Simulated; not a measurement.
# Run report: Sr2RuO4, single-point calculation (part 1 of 3)

System: Sr2RuO4 (14 atoms in the cell).
Method: DFT PBE+U, scalar-relativistic, plane waves, PAW, Ueff = 2.5 eV on Ru d, spin-polarised.

The structure derives from an entry of the Crystallography Open Database. Figures and captions count atoms from 1; the log counts them from 0 in places.

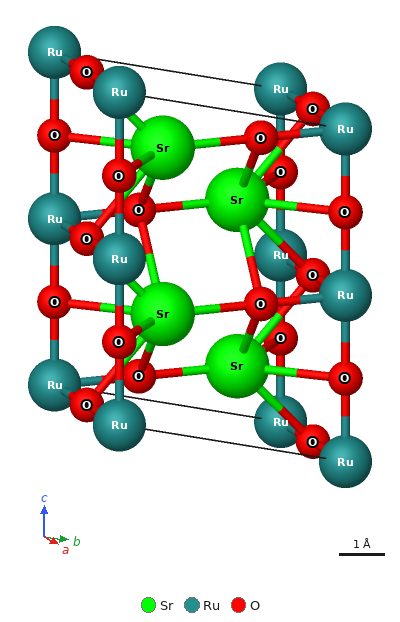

Fig. 1: The structure as given in the input (ball-and-stick view of the reduced cell, seen slightly off an axis).

### Summary

| quantity | value |
| --- | --- |
| outcome | converged |
| space group (tolerance 0.01 Å) | I4/mmm (139) |
| electrons treated | 120 |
| free energy | −30478.6065 eV |
| Fermi energy | 11.302 eV |
| gap on the k-point mesh | none (metallic) |
| net moment of the cell | 4.00 μB |
| integrated absolute moment | 4.08 μB |
| pressure | 4.88 GPa |
| largest force (length of the vector) | 0.151 eV/Å |
| hardware | 4 threads of Arm Neoverse N1, 98 GiB of memory available, shared host |
| wall time | 12 min (CPU time 47 min) |
| peak memory | 2.2 GiB |

Warnings of the run: the state was not tested for a lower one.

### Input file
```yaml
crystal:
  lattice:
    - [-1.9419531039, 1.9419531039, 6.308861425]
    - [-1.9419531039, -1.9419531039, 6.308861425]
    - [7.7678124154, 0.0, 0.0]
  atoms:
    - { symbol: Sr, position: [0.3534141151, 0.3534141151, 0.1767070575] }
    - { symbol: Sr, position: [0.6465858849, 0.6465858849, 0.3232929425] }
    - { symbol: Ru, position: [0.0, 0.0, 0.0], spin: 2.0 }
    - { symbol: O, position: [0.5, -0.5, 0.0] }
    - { symbol: O, position: [0.0, 0.0, 0.25] }
    - { symbol: O, position: [0.1631828984, 0.1631828984, 0.0815914492] }
    - { symbol: O, position: [0.8368171016, 0.8368171016, 0.4184085508] }
    - { symbol: Sr, position: [0.3534141151, 0.3534141151, 0.6767070575] }
    - { symbol: Sr, position: [0.6465858849, 0.6465858849, 0.8232929425] }
    - { symbol: Ru, position: [0.0, 0.0, 0.5], spin: 2.0 }
    - { symbol: O, position: [0.5, -0.5, 0.5] }
    - { symbol: O, position: [0.0, 0.0, 0.75] }
    - { symbol: O, position: [0.1631828984, 0.1631828984, 0.5815914492] }
    - { symbol: O, position: [0.8368171016, 0.8368171016, 0.9184085508] }
basis:
  ecutwfc: 420
  ecutrho_ratio: 4
kpoints:
  mp_grid: { grid: [4, 4, 2] }
hamiltonian:
  xc: pbe
  hubbard: { sites: [{ species: Ru, l: d, u_eff: 2.5 }] }
scf:
  occupations: { method: gaussian, width: 0.05 }
output:
  forces: true
  stress: true
  eigenvalues: true
  populations: true
  hubbard: { sites: [{ species: Ru, l: d }] }
magnetization:
  spin_polarized: true
```

Command:
```bash
dft run input.yaml --threads 4 --pin off --max-ram 10240MiB --backend cpu --events-out ev --progress --plain --runs-dir out
```

### The program's output
```
Sr: projections on atomic orbitals take those of the free atom [Ar 3d10] 4s2 4p6 5s2, of charge +0.00 (hamiltonian.pseudopotentials.projection_atoms); the dataset's partial waves leave at most 2.8e-6 of an orbital's norm unspanned inside its sphere
Ru: projections on atomic orbitals take those of the free atom [Ar 3d10] 4s2 4p6 4d7 5s1, of charge +0.00 (hamiltonian.pseudopotentials.projection_atoms); the dataset's partial waves leave at most 8.1e-6 of an orbital's norm unspanned inside its sphere
O: projections on atomic orbitals take those of the free atom [He] 2s2 2p4, of charge +0.00 (hamiltonian.pseudopotentials.projection_atoms); the dataset's partial waves leave at most 1.9e-8 of an orbital's norm unspanned inside its sphere
Engine: dft, aarch64-unknown-linux-gnu
Pseudopotentials: kind: paw
Pseudopotential: Sr, paw, valence charge 10, recommended cutoff 420 eV (normal), Sr.paw
Pseudopotential: Ru, paw, valence charge 16, recommended cutoff 420 eV (normal), Ru.paw
Pseudopotential: O, paw, valence charge 6, recommended cutoff 420 eV (normal), O.paw
Functional definition: PBE
  parameter kappa = 0.804
  parameter beta = 0.06672455060314922
  exchange = pbe_x(kappa = kappa, mu = beta*pi^2/3)
  correlation = pbe_c(beta = beta)
Crystal: 14 atoms, lattice volume = 190.335 Å³
Basis set: ecut = 420 eV, 3763 PW (Γ), exchange–correlation on 96×96×108 points (8 copies of the dense FFT grid, shifted against one another)
Bands: 76, of which v1, the nominal top of the filled ones, is band 60 counted from 1 (59 counted from 0)
Symmetry: 8 space group operations
Space group: I4/mmm (ITA 139), of the structure as read, at distance tolerance 5.8e-5 Å
Magnetic group: BNS 139.531 (UNI 1191), of the structure as read, at distance tolerance 5.8e-5 Å
k-points: 14 of 32
Non-local potential: Sr, projectors of the file, l = 0: 3, l = 1: 2, l = 2: 2
Non-local potential: Ru, projectors of the file, l = 0: 3, l = 1: 2, l = 2: 2, l = 3: 1
Non-local potential: O, projectors of the file, l = 0: 2, l = 1: 2, l = 2: 1
PAW form: soft (Blöchl's): semilocal exchange-correlation on the pseudo side does not see the compensation charge
PAW one-centre angular grid: Sr, 110 points (default); XC on 64 Gauss nodes
PAW one-centre angular grid: Ru, 590 points (default); XC on 64 Gauss nodes
PAW one-centre angular grid: O, 110 points (default); XC on 64 Gauss nodes
Initial density: superposition of atomic densities (chi_scale 0.1, normalization cell, long waves kept (reshape's long-wave potential 0.25 eV rms))
Starting moments: Σ|m| = 4 μB on 2 of 14 sites
Initial wavefunctions: pseudopotential atomic-orbital guess
Functional: x = pbe(κ = 0.804, μ = 0.2195149727645171), c = pbe(β = 0.06672455060314922)
SCF iter   1: F=—  HF=-30499.143318 eV  |F-HF|=—  |Δ(HF+E_count)|=         —  Δρ=1.13e-1 (↑1.13e-1 ↓7.45e-2)  dr2=1.98e2  dr2_m=1.16e0  M=3.082 μB ∫|m|=3.357 μB  β_m=0.30  ethr=3.10e-3  ⟨swp⟩=12.8  Hψ=12112  notcnv=0  defer=4
preconditioner: auto → Kerker (q_TF=auto, 2.526 Å⁻¹)  [metal: Δε(μ)=0.001 eV  Ē_g=13.765 eV  σ=0.050 eV  W_gap=0.01  n_scr=60 (ndim 8)  ℏωp=26.4 eV  f_vac=0.000  D(μ)=12.99/eV (n_scr^D=134)]
spin=Collinear: Kerker preconditioning applied to the charge; magnetization (m = ρ↑ − ρ↓) channel mixes plain (no charge-response kernel on spin).
SCF iter   2: F=—  HF=-30482.775494 eV  |F-HF|=—  |Δ(HF+E_count)|=    1.64e1  Δρ=4.19e-2 (↑4.19e-2 ↓3.42e-2)  dr2=2.36e1  dr2_m=3.69e-1  M=3.978 μB ∫|m|=4.178 μB  β_m=0.30  ethr=3.10e-3  ⟨swp⟩=3.9  Hψ=4691  notcnv=0  defer=237
SCF iter   3: F=—  HF=-30480.242613 eV  |F-HF|=—  |Δ(HF+E_count)|=    2.53e0  Δρ=2.55e-2 (↑2.55e-2 ↓2.22e-2)  dr2=8.34e0  dr2_m=1.98e-1  M=4.018 μB ∫|m|=4.201 μB  β_m=0.30  ethr=3.10e-3  ⟨swp⟩=3.5  Hψ=3562  notcnv=0  defer=224
SCF iter   4: F=—  HF=-30478.601808 eV  |F-HF|=—  |Δ(HF+E_count)|=    1.64e0  Δρ=1.52e-2 (↑1.48e-2 ↓1.52e-2)  dr2=1.35e0  dr2_m=1.52e-1  M=4.221 μB ∫|m|=4.375 μB  β_m=0.30  ethr=3.10e-3  ⟨swp⟩=4.2  Hψ=4408  notcnv=0  defer=244
SCF iter   5: F=—  HF=-30478.447205 eV  |F-HF|=—  |Δ(HF+E_count)|=   1.55e-1  Δρ=1.08e-2 (↑1.08e-2 ↓8.51e-3)  dr2=3.06e-1  dr2_m=8.44e-2  M=4.250 μB ∫|m|=4.381 μB  β_m=0.30  ethr=1.13e-3  ⟨swp⟩=3.4  Hψ=4532  notcnv=0  defer=258
SCF iter   6: F=—  HF=-30478.524507 eV  |F-HF|=—  |Δ(HF+E_count)|=   7.73e-2  Δρ=7.47e-3 (↑7.47e-3 ↓5.37e-3)  dr2=3.17e-1  dr2_m=5.06e-2  M=4.179 μB ∫|m|=4.302 μB  β_m=0.30  ethr=2.55e-4  ⟨swp⟩=3.4  Hψ=2961  notcnv=0  defer=261
SCF iter   7: F=—  HF=-30478.526328 eV  |F-HF|=—  |Δ(HF+E_count)|=   1.82e-3  Δρ=5.47e-3 (↑5.47e-3 ↓4.96e-3)  dr2=1.24e-1  dr2_m=3.54e-2  M=4.146 μB ∫|m|=4.259 μB  β_m=0.30  ethr=2.55e-4  ⟨swp⟩=2.8  Hψ=2326  notcnv=0  defer=258
SCF iter   8: F=—  HF=-30478.525776 eV  |F-HF|=—  |Δ(HF+E_count)|=   5.52e-4  Δρ=3.70e-3 (↑3.70e-3 ↓3.69e-3)  dr2=1.33e-2  dr2_m=2.22e-2  M=4.154 μB ∫|m|=4.259 μB  β_m=0.30  ethr=1.04e-4  ⟨swp⟩=3.4  Hψ=3636  notcnv=0  defer=268
SCF iter   9: F=—  HF=-30478.541771 eV  |F-HF|=—  |Δ(HF+E_count)|=   1.60e-2  Δρ=4.03e-3 (↑4.03e-3 ↓3.20e-3)  dr2=1.32e-2  dr2_m=2.02e-2  M=4.057 μB ∫|m|=4.160 μB  β_m=0.30  ethr=1.11e-5  ⟨swp⟩=1.6  Hψ=2077  notcnv=0  defer=264
SCF iter  10: F=—  HF=-30478.553185 eV  |F-HF|=—  |Δ(HF+E_count)|=   1.14e-2  Δρ=3.14e-3 (↑3.13e-3 ↓3.14e-3)  dr2=3.04e-3  dr2_m=1.63e-2  M=4.021 μB ∫|m|=4.118 μB  β_m=0.30  ethr=1.10e-5  ⟨swp⟩=2.4  Hψ=3187  notcnv=0  defer=259
SCF iter  11: F=—  HF=-30478.564137 eV  |F-HF|=—  |Δ(HF+E_count)|=   1.10e-2  Δρ=2.64e-3 (↑2.57e-3 ↓2.64e-3)  dr2=2.64e-4  dr2_m=1.17e-2  M=4.001 μB ∫|m|=4.093 μB  β_m=0.30  ethr=2.54e-6  ⟨swp⟩=2.0  Hψ=3555  notcnv=0  defer=259
SCF iter  12: F=—  HF=-30478.571060 eV  |F-HF|=—  |Δ(HF+E_count)|=   6.92e-3  Δρ=2.15e-3 (↑2.06e-3 ↓2.15e-3)  dr2=1.59e-4  dr2_m=7.65e-3  M=4.000 μB ∫|m|=4.088 μB  β_m=0.30  ethr=2.20e-7  ⟨swp⟩=2.0  Hψ=3558  notcnv=0  defer=259
SCF iter  13: F=—  HF=-30478.575333 eV  |F-HF|=—  |Δ(HF+E_count)|=   4.27e-3  Δρ=1.74e-3 (↑1.74e-3 ↓1.61e-3)  dr2=6.21e-5  dr2_m=4.87e-3  M=4.000 μB ∫|m|=4.084 μB  β_m=0.30  ethr=1.33e-7  ⟨swp⟩=2.0  Hψ=3566  notcnv=0  defer=259
SCF iter  14: F=—  HF=-30478.577726 eV  |F-HF|=—  |Δ(HF+E_count)|=   2.39e-3  Δρ=1.41e-3 (↑1.33e-3 ↓1.41e-3)  dr2=6.21e-5  dr2_m=3.26e-3  M=4.000 μB ∫|m|=4.082 μB  β_m=0.30  ethr=5.18e-8  ⟨swp⟩=2.4  Hψ=3749  notcnv=0  defer=259
SCF iter  15: F=—  HF=-30478.579202 eV  |F-HF|=—  |Δ(HF+E_count)|=   1.48e-3  Δρ=1.15e-3 (↑1.06e-3 ↓1.15e-3)  dr2=5.50e-5  dr2_m=2.13e-3  M=4.000 μB ∫|m|=4.080 μB  β_m=0.30  ethr=5.18e-8  ⟨swp⟩=2.0  Hψ=3552  notcnv=0  defer=259
Mixer restart at iter 15: flushing history
spin-set hold released at iteration 15 (site moments contracting): the magnetisation degrees of freedom join the quasi-Newton model from the next iteration; the mixer history was flushed
SCF iter  16: F=—  HF=-30478.580102 eV  |F-HF|=—  |Δ(HF+E_count)|=   8.99e-4  Δρ=9.26e-4 (↑8.68e-4 ↓9.26e-4)  dr2=5.23e-5  dr2_m=1.39e-3  M=4.000 μB ∫|m|=4.078 μB  β_m=0.55  ethr=4.59e-8  ⟨swp⟩=2.0  Hψ=3473  notcnv=0  defer=259
SCF iter  17: F=—  HF=-30478.581542 eV  |F-HF|=—  |Δ(HF+E_count)|=   1.44e-3  Δρ=1.88e-4 (↑1.88e-4 ↓1.77e-4)  dr2=1.94e-5  dr2_m=5.32e-5  M=4.000 μB ∫|m|=4.073 μB  β_m=0.82  ethr=4.35e-8  ⟨swp⟩=3.0  Hψ=4169  notcnv=0  defer=259
SCF iter  18: F=—  HF=-30478.581577 eV  |F-HF|=—  |Δ(HF+E_count)|=   3.52e-5  Δρ=2.75e-5 (↑2.75e-5 ↓1.63e-5)  dr2=2.39e-6  dr2_m=3.85e-7  M=4.000 μB ∫|m|=4.071 μB  β_m=0.91  ethr=1.62e-8  ⟨swp⟩=2.1  Hψ=3440  notcnv=0  defer=259
SCF iter  19: F=—  HF=-30478.581578 eV  |F-HF|=—  |Δ(HF+E_count)|=   5.15e-7  Δρ=2.20e-5 (↑1.45e-5 ↓2.20e-5)  dr2=2.36e-6  dr2_m=3.41e-8  M=4.000 μB ∫|m|=4.071 μB  β_m=0.74  ethr=2.00e-9  ⟨swp⟩=2.0  Hψ=3532  notcnv=0  defer=259
SCF iter  20: F=—  HF=-30478.581578 eV  |F-HF|=—  |Δ(HF+E_count)|=   3.76e-7  Δρ=5.41e-6 (↑3.76e-6 ↓5.41e-6)  dr2=1.57e-7  dr2_m=1.22e-8  M=4.000 μB ∫|m|=4.071 μB  β_m=0.87  ethr=1.97e-9  ⟨swp⟩=2.0  Hψ=2865  notcnv=0  defer=259
SCF iter  21: F=-30478.581578 eV  HF=-30478.581578 eV  |F-HF|=2.03e-9  |Δ(HF+E_count)|=   2.61e-8  Δρ=3.86e-6 (↑1.08e-6 ↓3.86e-6)  dr2=2.67e-8  dr2_m=6.87e-9  M=4.000 μB ∫|m|=4.071 μB  ethr=8.33e-11  ⟨swp⟩=18.3  Hψ=12501  notcnv=0
SCF 1 converged in 21 iterations: F = -30478.581578 eV  dr2 = 2.67e-8
  greatest PAW one-centre occupation: 0.999 electrons in one spin orbital (limit 2), on the Ru atom at site 9 (counted from 0), in its partial waves of l = 0
Symmetry: 4 space group operations
k-points: 20 of 32
Initial density: read from a saved state, or passed on in memory by an earlier SCF of this step, an earlier step, the calling program or the single point that the run made first
Starting moments: Σ|m| = 4 μB on 2 of 14 sites; this step starts from the density that it was given
SCF iter   1: F=—  HF=-30477.869876 eV  |F-HF|=—  |Δ(HF+E_count)|=         —  Δρ=2.09e-2 (↑3.70e-3 ↓2.09e-2)  dr2=2.37e-1  dr2_m=2.08e-1  M=3.639 μB ∫|m|=3.722 μB  ethr=8.33e-7  ⟨swp⟩=1.3  Hψ=25150  notcnv=0
preconditioner: auto → Kerker (q_TF=auto, 2.526 Å⁻¹)  [metal: Δε(μ)=0.009 eV  Ē_g=13.683 eV  σ=0.050 eV  W_gap=0.10  n_scr=60 (ndim 8)  ℏωp=26.4 eV  f_vac=0.019  D(μ)=6.69/eV (n_scr^D=60)]
spin=Collinear: Kerker preconditioning applied to the charge; magnetization (m = ρ↑ − ρ↓) channel mixes plain (no charge-response kernel on spin).
SCF iter   2: F=—  HF=-30478.570421 eV  |F-HF|=—  |Δ(HF+E_count)|=         —  Δρ=4.23e-3 (↑1.92e-3 ↓4.23e-3)  dr2=2.12e-2  dr2_m=9.52e-3  M=3.999 μB ∫|m|=4.069 μB  ethr=8.33e-7  ⟨swp⟩=1.0  Hψ=13277  notcnv=0
SCF iter   3: F=—  HF=-30478.601926 eV  |F-HF|=—  |Δ(HF+E_count)|=   3.15e-2  Δρ=1.57e-3 (↑8.04e-4 ↓1.57e-3)  dr2=4.56e-3  dr2_m=8.03e-4  M=4.000 μB ∫|m|=4.076 μB  ethr=8.33e-7  ⟨swp⟩=1.5  Hψ=10196  notcnv=0
SCF iter   4: F=—  HF=-30478.602914 eV  |F-HF|=—  |Δ(HF+E_count)|=   9.88e-4  Δρ=1.11e-3 (↑2.19e-4 ↓1.11e-3)  dr2=8.52e-4  dr2_m=5.58e-4  M=4.000 μB ∫|m|=4.077 μB  ethr=8.33e-7  ⟨swp⟩=1.0  Hψ=8721  notcnv=0
SCF iter   5: F=—  HF=-30478.605378 eV  |F-HF|=—  |Δ(HF+E_count)|=   2.46e-3  Δρ=1.58e-4 (↑1.58e-4 ↓1.01e-4)  dr2=7.54e-5  dr2_m=6.65e-6  M=4.000 μB ∫|m|=4.076 μB  ethr=7.10e-7  ⟨swp⟩=1.0  Hψ=8625  notcnv=0
SCF iter   6: F=—  HF=-30478.605376 eV  |F-HF|=—  |Δ(HF+E_count)|=   2.38e-6  Δρ=1.70e-5 (↑1.20e-5 ↓1.70e-5)  dr2=1.11e-6  dr2_m=4.66e-8  M=4.000 μB ∫|m|=4.076 μB  ethr=6.29e-8  ⟨swp⟩=1.0  Hψ=7460  notcnv=0
SCF iter   7: F=—  HF=-30478.605376 eV  |F-HF|=—  |Δ(HF+E_count)|=   1.74e-7  Δρ=2.58e-6 (↑2.57e-6 ↓2.58e-6)  dr2=4.33e-8  dr2_m=1.27e-9  M=4.000 μB ∫|m|=4.076 μB  ethr=8.33e-11  ⟨swp⟩=2.0  Hψ=9105  notcnv=0
SCF iter   8: F=-30478.605376 eV  HF=-30478.605376 eV  |F-HF|=1.38e-9  |Δ(HF+E_count)|=   5.81e-9  Δρ=6.58e-7 (↑6.58e-7 ↓4.05e-7)  dr2=1.66e-9  dr2_m=8.93e-11  M=4.000 μB ∫|m|=4.076 μB  ethr=3.60e-11  ⟨swp⟩=1.0  Hψ=8579  notcnv=0
SCF iter   9: F=-30478.605376 eV  HF=-30478.605376 eV  |F-HF|=1.37e-9  |Δ(HF+E_count)|=  1.09e-11  Δρ=6.55e-7 (↑6.55e-7 ↓4.03e-7)  dr2=1.64e-9  dr2_m=8.96e-11  M=4.000 μB ∫|m|=4.076 μB  ethr=1.38e-12  ⟨swp⟩=1.1  Hψ=9651  notcnv=0
SCF 2 converged in 9 iterations: F = -30478.605376 eV  dr2 = 1.64e-9
iter 1 solved again at ethr=1.06e-6 eV; its pass at ethr=3.10e-3 eV (dr2=1.27e-3 eV) is discarded
SCF iter   1: F=—  HF=-30478.605980 eV  |F-HF|=—  |Δ(HF+E_count)|=         —  Δρ=1.46e-6 (↑1.46e-6 ↓7.89e-7)  dr2=3.72e-9  dr2_m=7.29e-10  M=4.000 μB ∫|m|=4.076 μB  β_m=0.30  ethr=1.06e-6  ⟨swp⟩=4.1  Hψ=23335  notcnv=0
eigensolver tolerance schedule: the retry pair's looser diagonalisation over-reported the residual by 342416.53 of it (diagonalisation noise at an unbounded share of the residual, at the tolerance the schedule requests for it); recorded, not acted on — ethr = c·dr2/N_el stays at c = 1.0e-1
preconditioner: auto → Resta (q_TF=auto, 2.526 Å⁻¹)  ε∞=4.7  [insulator: Δε(μ)=0.092 eV  Ē_g=13.657 eV  σ=0.050 eV  W_gap=0.63  n_scr=60 (ndim 8)  ℏωp=26.4 eV  f_vac=0.019  D(μ)=1.23/eV (n_scr^D=4)  ε∞_Penn≈4.7]
spin=Collinear: Resta preconditioning applied to the charge; magnetization (m = ρ↑ − ρ↓) channel mixes plain (no charge-response kernel on spin).
SCF iter   2: F=—  HF=-30478.605376 eV  |F-HF|=—  |Δ(HF+E_count)|=   6.05e-4  Δρ=6.32e-7 (↑6.32e-7 ↓4.13e-7)  dr2=1.24e-9  dr2_m=1.40e-10  M=4.000 μB ∫|m|=4.076 μB  β_m=0.28  ethr=3.10e-12  ⟨swp⟩=11.7  Hψ=17317  notcnv=0
SCF iter   3: F=-30478.605376 eV  HF=-30478.605376 eV  |F-HF|=3.09e-10  |Δ(HF+E_count)|=  1.64e-10  Δρ=4.45e-7 (↑4.45e-7 ↓2.93e-7)  dr2=4.87e-10  dr2_m=9.64e-11  M=4.000 μB ∫|m|=4.076 μB  ethr=1.03e-12  ⟨swp⟩=1.0  Hψ=6241  notcnv=0
SCF 3 converged in 3 iterations: F = -30478.605376 eV  dr2 = 4.87e-10
Symmetry: 2 space group operations
Initial wavefunctions: those read from a saved state, or passed on in memory by an earlier step or the calling program
iter 1 solved again at ethr=1.00e-12 eV; its pass at ethr=8.33e-7 eV (dr2=5.12e-10 eV) is discarded
```
